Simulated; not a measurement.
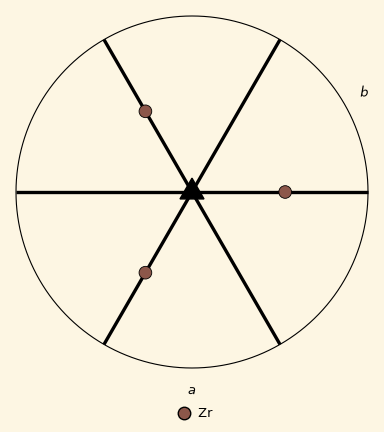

Directions from one sulfur atom at (2/3, 1/3, 0.754) to its bonded neighbours, in stereographic projection down c (filled: above the plane of the page or in it, open: below). Crystal: ZrS2, the input geometry of an electronic-structure calculation (not necessarily at equilibrium). The drawing is computed from the coordinates (standard cell, symmetry found to 0.002 Å).

Neighbours are counted up to 3.28 Å for Zr. The symmetry elements of the site are drawn in: heavy lines are mirror planes (a heavy rim: a mirror in the plane of the page); lens, triangle, square and hexagon are 2-, 3-, 4- and 6-fold axes, a lens in an open square is −4, a triangle in an open hexagon −6; thin dashed diameters join the ends of axes that lie in the page; a small open circle marks inversion.

```
CELL_PARAMETERS angstrom
3.67436 0.00000 0.00000
-1.83718 3.18209 0.00000
0.00000 0.00000 5.85714
ATOMIC_POSITIONS crystal
Zr 0.00000 0.00000 0.00000
S 0.66667 0.33333 0.75376
S 0.33333 0.66667 0.24624
```

Question: How many neighbours are there, and at what angles?

Answer: 3: 3 Zr at 2.57 Å. Angles between bonds: 91° (3×).

Question: What is the site's symmetry in the crystal?

Answer: Point group 3m (C3v), order 6: one threefold axis, three mirror planes. In P-3m1, No. 164 this is Wyckoff position 2d.

The PBE single point behind this (3 atoms in its input) needed 1.6 s on 4 threads of Intel Xeon Platinum 8259CL (Skylake/Cascade Lake), with a peak memory of 0.44 GiB. Command: `dft run input.yaml --threads 4 --pin off --max-ram 5529MiB --backend cpu --events-out ev --progress --plain --runs-dir out`. The host was shared with other jobs. The program was a development build.
